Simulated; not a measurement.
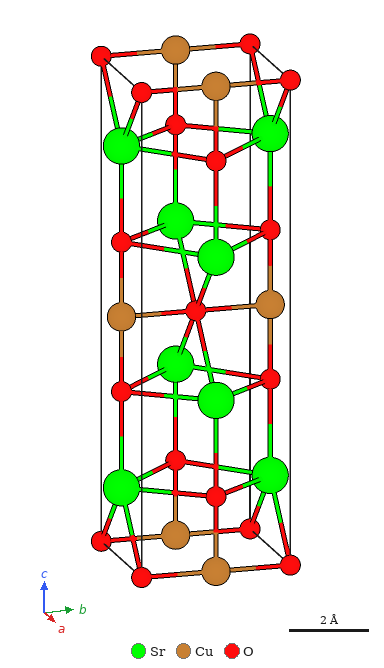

Ball-and-stick drawing of the structure, looking slightly off an axis. The conventional unit cell is outlined; an atom on or near a face, edge or corner is repeated at each equivalent position. Cell: a = 3.51 Å, b = 3.94 Å, c = 12.78 Å, α = 90.00°, β = 90.00°, γ = 90.00°.

The structure is a structure as deposited in the Crystallography Open Database, scaled to 102.1 % of the listed volume; no relaxation was done. It was run through an electronic-structure code as a DFT input.

Q: Notes on the structure:

A: It has the composition Sr2CuO3. Space group Immm (No. 71), lattice body-centred orthorhombic. The cell has 12 atoms, namely 4 Sr, 2 Cu, 6 O. The neighbours of Sr are seven O at about 2.5 to 2.6 Å. Cu bonds to four O in a square planar arrangement at about 2.0 Å. O takes two kinds of site: 4j with five Sr and one Cu in a distorted octahedral arrangement (about 2.5 to 2.6 Å to Sr, 2.0 Å to Cu); 2a with four Sr and two Cu in a distorted octahedral arrangement (about 2.6 Å to Sr, 2.0 Å to Cu). With all bonds counted the structure is a three-dimensional framework. Leaving out the bonds to Sr, what remains is CuO3 chains along [010].

Calculation details: unnamed code, DFT, PAW plane waves, r2SCAN; plane-wave cutoff 500 eV, k-points about 0.37 Å⁻¹ apart, Fermi-Dirac smearing of 0.028 eV, collinear spins.

Q: Which atoms carry magnetic moments in this run, and how do they order?

A: The state reached is antiferromagnetic. Sizes: Cu 0.5 μB; net moment 0.0 μB in the run's cell of 12 atoms.

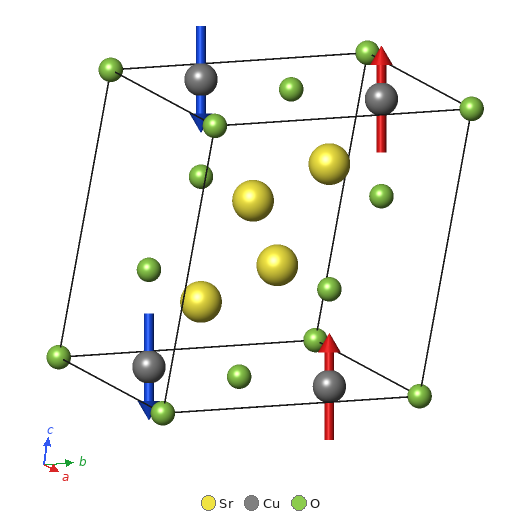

Site moments above 0.25 μB as arrows, small induced ones on non-metal atoms left out (red along the largest or up, blue against, purple across). The run's cell of 12 atoms is drawn in a reduced setting, so axes and origin can differ from the first picture.

Q: Classify it as metallic or gapped, with the value.

A: A semiconductor at this level, with a gap of 1.26 eV on the k-mesh.

Q: Predict the Bader charges.

A: Sr +1.56 e; Cu +0.94 e; O -1.38 to -1.29 e.

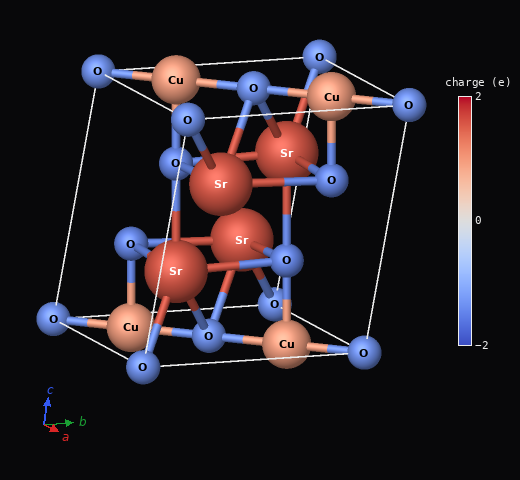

The atoms coloured by those charges. The run's cell of 12 atoms is drawn in a reduced setting, so axes and origin can differ from the first picture.

Q: Is this the optimised geometry for these settings?

A: No. The largest force is 0.10 eV/Å, on Sr. The pressure is -2.0 GPa, so the cell would contract. The stress isn't hydrostatic: its largest component is 2.9 GPa in size.

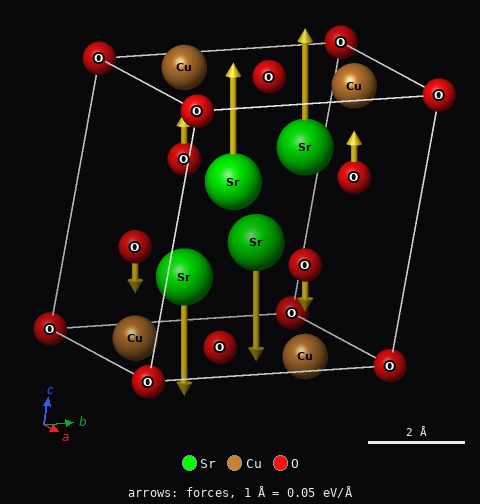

The forces as arrows. The run's cell of 12 atoms is drawn in a reduced setting, so axes and origin can differ from the first picture.

The run behind this (12 atoms in its input) took 3.8 min on 2 threads (processor not recorded). The program was a development build.
